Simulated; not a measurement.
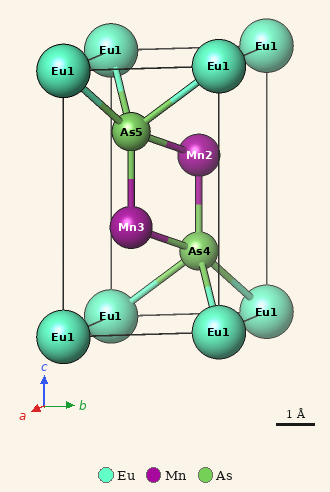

**Figure 1.** The structure as given in the input (ball-and-stick view of the cell of the calculation, seen slightly off an axis; atoms are numbered from 1 in the order of the input). An atom can appear more than once, as a periodic image. Near neighbours in the periodic cell (some may lie outside the picture): Eu has 6 As at 3.12 Å; Mn has 4 As at 2.61 to 2.63 Å; As has 3 Eu at 3.12 Å and 4 Mn at 2.61 to 2.63 Å.

## Geometry relaxation, with input and output: EuMn2As2 (part 1 of 4)

- system: EuMn2As2 (P-3m1, 5 atoms in the cell)
- method: DFT PBE, scalar-relativistic, plane waves, PAW, spin-polarised

The structure derives from an entry of the Crystallography Open Database. Figures and captions count atoms from 1; the log counts them from 0 in places.

**Log**
```
Eu: projections on atomic orbitals take those of the free atom [Kr 4d10] 4f7 5s2 5p6 5d0 6s2, of charge +0.00 (hamiltonian.pseudopotentials.projection_atoms); the dataset's partial waves leave at most 1.0e-3 of an orbital's norm unspanned inside its sphere
Engine: dft, x86_64-unknown-linux-gnu
Pseudopotentials: kind: paw
Pseudopotential: Eu, paw, valence charge 17, recommended cutoff 420 eV (normal), Eu.paw
Pseudopotential: Mn, paw, valence charge 15, recommended cutoff 420 eV (normal), Mn.paw
Pseudopotential: As, paw, valence charge 15, recommended cutoff 420 eV (normal), As.paw
Functional definition: PBE
  parameter kappa = 0.804
  parameter beta = 0.06672455060314922
  exchange = pbe_x(kappa = kappa, mu = beta*pi^2/3)
  correlation = pbe_c(beta = beta)
Crystal: 5 atoms, lattice volume = 116.144 Å³
Basis set: ecut = 420 eV, 2251 PW (Γ), exchange–correlation on 60×60×100 points (8 copies of the dense FFT grid, shifted against one another)
Bands: 55, of which v1, the nominal top of the filled ones, is band 39 counted from 1 (38 counted from 0)
Symmetry: 12 space group operations
Space group: P-3m1 (ITA 164), of the structure as read, at distance tolerance 4.9e-5 Å
Magnetic group: BNS 164.85 (UNI 1315), of the structure as read, at distance tolerance 4.9e-5 Å
k-points: 35 of 256
Non-local potential: Eu, projectors of the file, l = 0: 3, l = 1: 2, l = 2: 2, l = 3: 3
Non-local potential: Mn, projectors of the file, l = 0: 3, l = 1: 2, l = 2: 3, l = 3: 1
Non-local potential: As, projectors of the file, l = 0: 2, l = 1: 2, l = 2: 3, l = 3: 1
PAW form: soft (Blöchl's): semilocal exchange-correlation on the pseudo side does not see the compensation charge
PAW one-centre angular grid: Eu, 590 points (default); XC on 64 Gauss nodes
PAW one-centre angular grid: Mn, 590 points (default); XC on 64 Gauss nodes
PAW one-centre angular grid: As, 590 points (default); XC on 64 Gauss nodes
Initial density: superposition of atomic densities (chi_scale 0.1, normalization cell)
Starting moments: Σ|m| = 14 μB on 3 of 5 sites
Initial wavefunctions: pseudopotential atomic-orbital guess
Functional: x = pbe(κ = 0.804, μ = 0.2195149727645171), c = pbe(β = 0.06672455060314922)
iter 1 solved again at ethr=1.10e-3 eV; its pass at ethr=3.10e-3 eV (dr2=8.46e-1 eV) is discarded
SCF iter   1: F=—  HF=-26276.831394 eV  |F-HF|=—  |Δ(HF+E_count)|=         —  Δρ=3.09e-2 (↑3.09e-2 ↓2.41e-2)  dr2=8.49e-1  dr2_m=6.58e-1  M=14.214 μB ∫|m|=14.472 μB  β_m=0.30  ethr=1.10e-3  ⟨swp⟩=1.2  Hψ=17005  notcnv=0
Mixer restart at iter 1: flushing history
preconditioner: auto → Kerker (q_TF=auto, 2.548 Å⁻¹)  [metal: Δε(μ)=0.003 eV  Ē_g=8.865 eV  σ=0.050 eV  W_gap=0.03  n_scr=34 (ndim 8)  ℏωp=21.5 eV  f_vac=0.002  D(μ)=13.81/eV (n_scr^D=196)]
spin=Collinear: Kerker preconditioning applied to the charge; magnetization (m = ρ↑ − ρ↓) channel mixes plain (no charge-response kernel on spin).
SCF iter   2: F=—  HF=-26277.352971 eV  |F-HF|=—  |Δ(HF+E_count)|=   5.22e-1  Δρ=2.54e-2 (↑2.54e-2 ↓1.72e-2)  dr2=5.72e-1  dr2_m=3.93e-1  M=14.323 μB ∫|m|=14.597 μB  β_m=0.65  ethr=1.10e-3  ⟨swp⟩=2.5  Hψ=5561  notcnv=0
SCF iter   3: F=—  HF=-26278.440182 eV  |F-HF|=—  |Δ(HF+E_count)|=    1.09e0  Δρ=1.19e-2 (↑1.19e-2 ↓6.64e-3)  dr2=2.05e-1  dr2_m=4.79e-2  M=14.698 μB ∫|m|=15.016 μB  β_m=0.63  ethr=7.42e-4  ⟨swp⟩=2.8  Hψ=8677  notcnv=0  defer=57
SCF iter   4: F=—  HF=-26278.540096 eV  |F-HF|=—  |Δ(HF+E_count)|=         —  Δρ=8.09e-3 (↑7.12e-3 ↓8.09e-3)  dr2=6.38e-2  dr2_m=5.03e-2  M=15.240 μB ∫|m|=15.492 μB  β_m=0.63  ethr=2.67e-4  ⟨swp⟩=3.4  Hψ=7884  notcnv=0  defer=227
Mixer restart at iter 4: flushing history
SCF iter   5: F=—  HF=-26278.598410 eV  |F-HF|=—  |Δ(HF+E_count)|=   5.83e-2  Δρ=6.39e-3 (↑5.33e-3 ↓6.39e-3)  dr2=6.31e-2  dr2_m=2.88e-2  M=15.402 μB ∫|m|=15.645 μB  β_m=0.81  ethr=8.29e-5  ⟨swp⟩=2.1  Hψ=5787  notcnv=0  defer=226
SCF iter   6: F=—  HF=-26278.645896 eV  |F-HF|=—  |Δ(HF+E_count)|=   4.75e-2  Δρ=2.61e-3 (↑1.87e-3 ↓2.61e-3)  dr2=3.45e-2  dr2_m=3.28e-3  M=15.563 μB ∫|m|=15.802 μB  β_m=0.91  ethr=8.19e-5  ⟨swp⟩=3.0  Hψ=7377  notcnv=0  defer=226
SCF iter   7: F=—  HF=-26278.648603 eV  |F-HF|=—  |Δ(HF+E_count)|=   2.71e-3  Δρ=2.61e-3 (↑2.61e-3 ↓6.70e-4)  dr2=1.51e-2  dr2_m=1.64e-3  M=15.597 μB ∫|m|=15.837 μB  β_m=0.69  ethr=4.49e-5  ⟨swp⟩=3.2  Hψ=7265  notcnv=0  defer=224
SCF iter   8: F=—  HF=-26278.644436 eV  |F-HF|=—  |Δ(HF+E_count)|=   4.17e-3  Δρ=5.01e-4 (↑3.67e-4 ↓5.01e-4)  dr2=1.48e-3  dr2_m=3.11e-5  M=15.584 μB ∫|m|=15.824 μB  β_m=0.85  ethr=1.96e-5  ⟨swp⟩=2.2  Hψ=6958  notcnv=0  defer=233
SCF iter   9: F=—  HF=-26278.644608 eV  |F-HF|=—  |Δ(HF+E_count)|=   1.72e-4  Δρ=3.04e-4 (↑3.04e-4 ↓2.62e-4)  dr2=1.92e-4  dr2_m=5.59e-5  M=15.576 μB ∫|m|=15.817 μB  β_m=0.79  ethr=1.92e-6  ⟨swp⟩=2.0  Hψ=6885  notcnv=0  defer=233
SCF iter  10: F=—  HF=-26278.644551 eV  |F-HF|=—  |Δ(HF+E_count)|=   5.75e-5  Δρ=2.30e-4 (↑2.30e-4 ↓1.17e-4)  dr2=8.49e-5  dr2_m=1.65e-5  M=15.572 μB ∫|m|=15.813 μB  β_m=0.89  ethr=2.49e-7  ⟨swp⟩=2.0  Hψ=5908  notcnv=0  defer=233
SCF iter  11: F=—  HF=-26278.644547 eV  |F-HF|=—  |Δ(HF+E_count)|=   3.69e-6  Δρ=1.34e-4 (↑5.77e-5 ↓1.34e-4)  dr2=3.24e-5  dr2_m=5.89e-6  M=15.570 μB ∫|m|=15.812 μB  β_m=0.95  ethr=1.10e-7  ⟨swp⟩=2.0  Hψ=6230  notcnv=0  defer=233
SCF iter  12: F=—  HF=-26278.644554 eV  |F-HF|=—  |Δ(HF+E_count)|=   6.64e-6  Δρ=1.09e-4 (↑1.09e-4 ↓5.30e-5)  dr2=3.14e-5  dr2_m=1.39e-6  M=15.571 μB ∫|m|=15.813 μB  β_m=0.86  ethr=4.21e-8  ⟨swp⟩=2.2  Hψ=6596  notcnv=0  defer=233
SCF iter  13: F=—  HF=-26278.644553 eV  |F-HF|=—  |Δ(HF+E_count)|=   6.26e-7  Δρ=4.57e-5 (↑4.57e-5 ↓4.07e-5)  dr2=7.48e-6  dr2_m=1.02e-6  M=15.571 μB ∫|m|=15.813 μB  β_m=0.93  ethr=4.08e-8  ⟨swp⟩=2.1  Hψ=4701  notcnv=0  defer=233
SCF iter  14: F=—  HF=-26296.946189 eV  |F-HF|=—  |Δ(HF+E_count)|=         —  Δρ=3.35e-1 (↑3.35e-1 ↓3.10e-1)  dr2=7.47e-1  dr2_m=1.10e2  M=1.370 μB ∫|m|=12.538 μB  β_m=1.00  ethr=9.72e-9  ⟨swp⟩=2.0  Hψ=5946  notcnv=0  defer=233
Mixer restart at iter 14: flushing history
SCF iter  15: F=—  HF=-26279.739619 eV  |F-HF|=—  |Δ(HF+E_count)|=    1.72e1  Δρ=8.84e-2 (↑2.28e-2 ↓8.84e-2)  dr2=4.56e0  dr2_m=3.22e0  M=-0.377 μB ∫|m|=14.271 μB  β_m=0.93  ethr=6.49e-5  ⟨swp⟩=5.1  Hψ=11847  notcnv=0  defer=239
SCF iter  16: F=—  HF=-26279.965362 eV  |F-HF|=—  |Δ(HF+E_count)|=         —  Δρ=6.80e-2 (↑2.14e-2 ↓6.80e-2)  dr2=6.28e0  dr2_m=6.28e-1  M=0.465 μB ∫|m|=13.802 μB  β_m=0.93  ethr=6.49e-5  ⟨swp⟩=4.5  Hψ=12520  notcnv=0  defer=426
Mixer restart at iter 16: flushing history
SCF iter  17: F=—  HF=-26282.108147 eV  |F-HF|=—  |Δ(HF+E_count)|=    2.14e0  Δρ=1.04e-1 (↑1.59e-2 ↓1.04e-1)  dr2=1.01e1  dr2_m=2.48e0  M=-1.310 μB ∫|m|=14.839 μB  β_m=0.53  ethr=6.49e-5  ⟨swp⟩=4.1  Hψ=13655  notcnv=0  defer=468
SCF iter  18: F=—  HF=-26279.077854 eV  |F-HF|=—  |Δ(HF+E_count)|=    3.03e0  Δρ=4.94e-2 (↑1.78e-2 ↓4.94e-2)  dr2=8.98e-1  dr2_m=1.13e0  M=-1.479 μB ∫|m|=15.070 μB  β_m=0.60  ethr=6.49e-5  ⟨swp⟩=4.5  Hψ=11010  notcnv=0  defer=442
SCF iter  19: F=—  HF=-26278.608498 eV  |F-HF|=—  |Δ(HF+E_count)|=   4.69e-1  Δρ=2.24e-2 (↑1.90e-2 ↓2.24e-2)  dr2=6.93e-2  dr2_m=4.44e-1  M=-1.417 μB ∫|m|=15.076 μB  β_m=0.80  ethr=6.49e-5  ⟨swp⟩=3.1  Hψ=8724  notcnv=0  defer=430
SCF iter  20: F=—  HF=-26278.589387 eV  |F-HF|=—  |Δ(HF+E_count)|=   1.91e-2  Δρ=1.83e-2 (↑1.83e-2 ↓1.44e-2)  dr2=1.01e-1  dr2_m=2.77e-1  M=-1.613 μB ∫|m|=15.228 μB  β_m=0.78  ethr=6.49e-5  ⟨swp⟩=2.5  Hψ=7250  notcnv=0  defer=428
SCF iter  21: F=—  HF=-26278.600660 eV  |F-HF|=—  |Δ(HF+E_count)|=   1.13e-2  Δρ=1.63e-2 (↑1.63e-2 ↓1.38e-2)  dr2=5.41e-2  dr2_m=2.35e-1  M=-1.748 μB ∫|m|=15.297 μB  β_m=0.20  ethr=6.49e-5  ⟨swp⟩=2.5  Hψ=5667  notcnv=0  defer=430
SCF iter  22: F=—  HF=-26278.604046 eV  |F-HF|=—  |Δ(HF+E_count)|=   3.39e-3  Δρ=1.02e-2 (↑1.02e-2 ↓1.00e-2)  dr2=9.51e-3  dr2_m=1.06e-1  M=-1.866 μB ∫|m|=15.380 μB  β_m=0.42  ethr=6.49e-5  ⟨swp⟩=2.1  Hψ=5784  notcnv=0  defer=430
SCF iter  23: F=—  HF=-26278.606235 eV  |F-HF|=—  |Δ(HF+E_count)|=   2.19e-3  Δρ=1.23e-3 (↑1.16e-3 ↓1.23e-3)  dr2=2.60e-3  dr2_m=1.11e-3  M=-1.960 μB ∫|m|=15.464 μB  β_m=0.89  ethr=1.23e-5  ⟨swp⟩=2.1  Hψ=7505  notcnv=0  defer=442
SCF iter  24: F=—  HF=-26278.607123 eV  |F-HF|=—  |Δ(HF+E_count)|=         —  Δρ=4.30e-3 (↑4.23e-3 ↓4.30e-3)  dr2=3.31e-3  dr2_m=1.89e-2  M=-1.935 μB ∫|m|=15.428 μB  ethr=3.38e-6  ⟨swp⟩=2.1  Hψ=7291  notcnv=0  defer=434
Mixer restart at iter 24: flushing history
SCF iter  25: F=—  HF=-26278.644555 eV  |F-HF|=—  |Δ(HF+E_count)|=         —  Δρ=2.98e-5 (↑1.83e-5 ↓2.98e-5)  dr2=2.39e-6  dr2_m=3.11e-7  M=15.570 μB ∫|m|=15.812 μB  β_m=0.89  ethr=9.72e-9  ⟨swp⟩=3.3  Hψ=6553  notcnv=0  defer=212
SCF iter  26: F=—  HF=-26278.644555 eV  |F-HF|=—  |Δ(HF+E_count)|=   1.40e-7  Δρ=3.37e-5 (↑3.37e-5 ↓1.20e-5)  dr2=1.60e-6  dr2_m=2.00e-7  M=15.570 μB ∫|m|=15.812 μB  β_m=0.70  ethr=3.11e-9  ⟨swp⟩=2.2  Hψ=6388  notcnv=0  defer=213
SCF iter  27: F=—  HF=-26278.644555 eV  |F-HF|=—  |Δ(HF+E_count)|=   9.27e-8  Δρ=4.32e-6 (↑4.32e-6 ↓4.23e-6)  dr2=1.11e-7  dr2_m=7.08e-9  M=15.570 μB ∫|m|=15.812 μB  β_m=0.71  ethr=2.07e-9  ⟨swp⟩=2.0  Hψ=5807  notcnv=0  defer=212
SCF iter  28: F=—  HF=-26278.644555 eV  |F-HF|=—  |Δ(HF+E_count)|=   6.25e-8  Δρ=5.52e-6 (↑5.52e-6 ↓3.51e-6)  dr2=1.23e-7  dr2_m=8.39e-9  M=15.570 μB ∫|m|=15.812 μB  β_m=0.71  ethr=1.44e-10  ⟨swp⟩=1.2  Hψ=3864  notcnv=0  defer=212
SCF iter  29: F=—  HF=-26278.644555 eV  |F-HF|=—  |Δ(HF+E_count)|=   7.67e-8  Δρ=2.80e-6 (↑2.80e-6 ↓1.33e-6)  dr2=5.69e-8  dr2_m=8.41e-10  M=15.571 μB ∫|m|=15.812 μB  β_m=0.68  ethr=1.44e-10  ⟨swp⟩=2.0  Hψ=5791  notcnv=0  defer=212
SCF iter  30: F=—  HF=-26278.644555 eV  |F-HF|=—  |Δ(HF+E_count)|=   2.22e-9  Δρ=1.84e-6 (↑1.84e-6 ↓1.04e-6)  dr2=2.62e-8  dr2_m=6.64e-10  M=15.571 μB ∫|m|=15.812 μB  β_m=0.81  ethr=7.39e-11  ⟨swp⟩=1.8  Hψ=4210  notcnv=0  defer=212
SCF iter  31: F=—  HF=-26278.644555 eV  |F-HF|=—  |Δ(HF+E_count)|=   6.10e-9  Δρ=2.16e-6 (↑2.16e-6 ↓1.79e-6)  dr2=1.35e-8  dr2_m=2.12e-9  M=15.571 μB ∫|m|=15.812 μB  β_m=0.82  ethr=3.41e-11  ⟨swp⟩=2.0  Hψ=5985  notcnv=0  defer=212
SCF iter  32: F=—  HF=-26278.644555 eV  |F-HF|=—  |Δ(HF+E_count)|=   3.95e-9  Δρ=1.26e-6 (↑1.26e-6 ↓6.80e-7)  dr2=3.16e-9  dr2_m=5.58e-10  M=15.571 μB ∫|m|=15.812 μB  β_m=0.91  ethr=1.76e-11  ⟨swp⟩=2.0  Hψ=4865  notcnv=0  defer=212
SCF iter  33: F=-26278.644555 eV  HF=-26278.644555 eV  |F-HF|=7.59e-8  |Δ(HF+E_count)|=   6.14e-9  Δρ=6.49e-6 (↑6.49e-6 ↓2.14e-6)  dr2=7.47e-8  dr2_m=1.20e-8  M=15.570 μB ∫|m|=15.812 μB  ethr=4.10e-12  ⟨swp⟩=7.0  Hψ=14072  notcnv=0
SCF 1 converged in 33 iterations: F = -26278.644555 eV  dr2 = 7.47e-8
  greatest PAW one-centre occupation: 1.003 electrons in one spin orbital (limit 2), on the Mn atom at site 2 (counted from 0), in its partial waves of l = 1
relax step   1: F+E_penalty+E_count = -26278.64455462 eV  Δ(F+E_penalty+E_count) = +0.000e0 eV  max|allowed force component| = 2.166e-1 eV/Å  Δτ_max = 0.0000 Å  P = -2.984 GPa  Ω = 116.144 Å³  (33 SCF iters, dr2 threshold 1.00e-7 eV, accepted)
Crystal: 5 atoms, lattice volume = 109.378 Å³
Basis set: ecut = 420 eV, 2081 PW (Γ), exchange–correlation on 60×60×100 points (8 copies of the dense FFT grid, shifted against one another)
Initial density: handed on by an earlier stage of this run
Starting moments: Σ|m| = 14 μB on 3 of 5 sites; this step starts from the density that it was given
Initial wavefunctions: those handed on with the density
iter 1 solved again at ethr=5.66e-5 eV; its pass at ethr=3.10e-3 eV (dr2=4.36e-2 eV) is discarded
```

Cost: the PBE cell relaxation behind this (5 atoms in its input) took 93 s on 4 threads of AMD EPYC 7R43 (Zen 3), with a peak memory of 0.94 GiB. Launch command: `dft run input.yaml --threads 4 --pin off --max-ram 7168MiB --backend cpu --events-out ev --progress --plain --runs-dir out`. The host was shared, so the time is rough. The program was a development build.
